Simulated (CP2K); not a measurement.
**A series of single points on OsSi**

System: OsSi (Pm-3m, 2 atoms in the cell).
Method: Kohn-Sham DFT of a periodic cell, PBE, GTH-PBE with UZH-TZVP basis, no spin polarisation (CP2K 2026.2).

The 6 runs differ only in the geometry, by an even scaling of the cell at fixed fractional positions. The structure derives from a Materials Project entry.

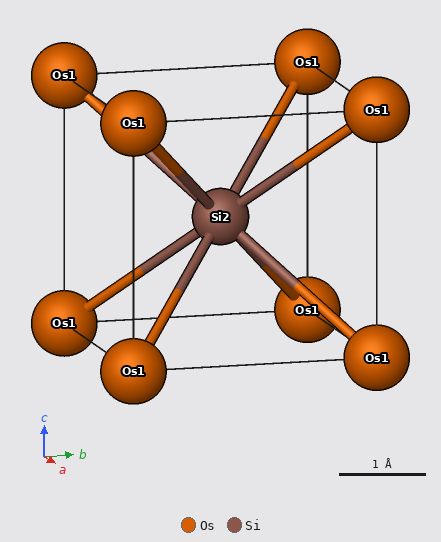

Figure 1. The structure of run 4 (ball-and-stick view of the cell of the calculation, seen slightly off an axis; atoms are numbered from 1 in the order of the input).

## Input of run 4
```
&GLOBAL
  PROJECT sios_eos
  RUN_TYPE ENERGY_FORCE
  PRINT_LEVEL LOW
&END GLOBAL
&FORCE_EVAL
  METHOD QS
  STRESS_TENSOR ANALYTICAL
  &DFT
    BASIS_SET_FILE_NAME BASIS_MOLOPT_UZH
    POTENTIAL_FILE_NAME POTENTIAL_UZH
    WFN_RESTART_FILE_NAME previous-RESTART.kp
    &MGRID
      CUTOFF 450
      REL_CUTOFF 60
      NGRIDS 5
    &END MGRID
    &QS
      METHOD GPW
      EPS_DEFAULT 1.0E-10
    &END QS
    &KPOINTS
      SCHEME MONKHORST-PACK 9 9 9
      GAMMA_CENTERED T
      SYMMETRY T
      SYMMETRY_BACKEND SPGLIB
    &END KPOINTS
    &SCF
      SCF_GUESS RESTART
      EPS_SCF 1.0E-6
      MAX_SCF 100
      ADDED_MOS 13
      CHOLESKY OFF
      EPS_EIGVAL 1.0E-7
      &DIAGONALIZATION ON
        ALGORITHM STANDARD
      &END DIAGONALIZATION
      &MIXING ON
        METHOD BROYDEN_MIXING
        ALPHA 0.4
        BETA 1.5
        NBUFFER 8
      &END MIXING
      &SMEAR ON
        METHOD FERMI_DIRAC
        ELECTRONIC_TEMPERATURE 580.23
      &END SMEAR
    &END SCF
    &XC
      &XC_FUNCTIONAL
        &GGA_X_PBE
        &END GGA_X_PBE
        &GGA_C_PBE
        &END GGA_C_PBE
      &END XC_FUNCTIONAL
    &END XC
    &PRINT
      &KPOINTS ON
      &END KPOINTS
      &MULLIKEN ON
      &END MULLIKEN
      &MO ON
        ENERGIES T
        OCCUPATION_NUMBERS T
        &EACH
          QS_SCF 0
        &END EACH
        ADD_LAST NUMERIC
      &END MO
    &END PRINT
  &END DFT
  &SUBSYS
    &CELL
      A 2.9572451233 0.0000000000 0.0000000000
      B 0.0000000000 2.9572451233 0.0000000000
      C 0.0000000000 0.0000000000 2.9572451233
      PERIODIC XYZ
    &END CELL
    &COORD
      SCALED
      Os  0.0000000000 0.0000000000 0.0000000000
      Si  0.5000000000 0.5000000000 0.5000000000
    &END COORD
    &KIND Os
      BASIS_SET TZVP-MOLOPT-PBE-GTH-q16
      POTENTIAL GTH-PBE-q16
    &END KIND
    &KIND Si
      BASIS_SET TZVP-MOLOPT-PBE-GTH-q4
      POTENTIAL GTH-PBE-q4
    &END KIND
    &PRINT
      &ATOMIC_COORDINATES ON
      &END ATOMIC_COORDINATES
      &CELL ON
      &END CELL
    &END PRINT
  &END SUBSYS
  &PRINT
    &FORCES ON
    &END FORCES
    &STRESS_TENSOR ON
    &END STRESS_TENSOR
  &END PRINT
&END FORCE_EVAL
```

Command:
```bash
OMP_NUM_THREADS=1 cp2k.psmp -i sios_eos.inp -o sios_eos.out
```

Run 5 differs from it as follows:
```diff
-      A 2.9572451233 0.0000000000 0.0000000000
-      B 0.0000000000 2.9572451233 0.0000000000
-      C 0.0000000000 0.0000000000 2.9572451233
+      A 2.9764485518 0.0000000000 0.0000000000
+      B 0.0000000000 2.9764485518 0.0000000000
+      C 0.0000000000 0.0000000000 2.9764485518
```

## Results, with one run withheld

| run | volume per atom (Å³) | free energy per atom, from the lowest run given (meV) | pressure (GPa) |
| --- | --- | --- | --- |
| 1 | 11.917 | 80.90 | 28.15 |
| 2 | 12.170 | 43.12 | 19.75 |
| 3 | 12.424 | 17.92 | 12.23 |
| 4 | 12.931 | 0.00 | −0.41 |
| 5 | 13.185 | ? | ? |
| 6 | 13.438 | 17.65 | −10.37 |

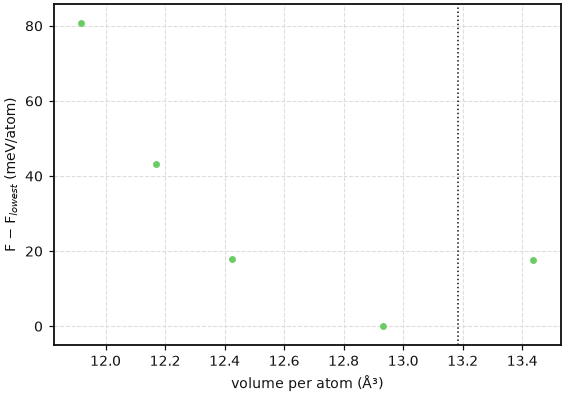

Figure 2. Free energy per atom of the runs given; the dotted line marks run 5.

Fit the runs given and predict run 5.

A cubic polynomial in V^(−2/3) (the Birch–Murnaghan form), fitted to the 5 runs given, misses them by at most 0.01 meV per atom. With x = V^(−2/3) − 0.18511 Å⁻², it reads F = 9.3246 + 5482.7 x + 8.122e+05 x² + 2.2787e+06 x³ (meV per atom). At run 5 it gives 4.91 meV per atom, and the run itself gives 4.89. The slope of the fit gives a pressure −dF/dV of −5.68 GPa there, and the run prints −5.67 GPa. The fit has its minimum at 12.913 Å³ per atom, where V d²F/dV² gives 287 GPa: the bulk modulus at this level, since symmetry fixes the shape and the positions.

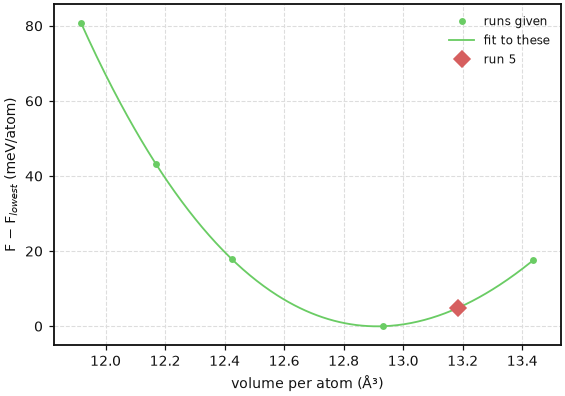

Figure 3. The fit and the withheld run.

## Some lines of the output (run 5)
```
[...]
 CELL| Volume [angstrom^3]:                                            26.369090
 CELL_REF| Volume [angstrom^3]:                                        26.369090
                        Smear method:                                FERMI_DIRAC
  Step     Update method      Time    Convergence         Total energy    Change
  Fermi energy:                                                 0.56338916498009
  Total energy:                                               -95.55075397876564
  Total energy (extrapolated to T->0):                        -95.55065864190880
 MO| E(Fermi):            0.563389 a.u.         15.330599 eV
 MO| Band gap:            0.114844 a.u.          3.125072 eV
 MO| Band gap:            0.136448 a.u.          3.712930 eV
 MO| Band gap:            0.126249 a.u.          3.435408 eV
 MO| Band gap:            0.122591 a.u.          3.335861 eV
 MO| Band gap:            0.120157 a.u.          3.269648 eV
```

Notes: Spin–orbit coupling is left out, which matters for Os.

Time and hardware: 6 timed runs behind this (PBE single point; inputs of 2 atoms) needed 42 to 51 s of wall time each (median 45 s), on one thread of Arm Neoverse V2. The hosts were shared, so the times are rough.
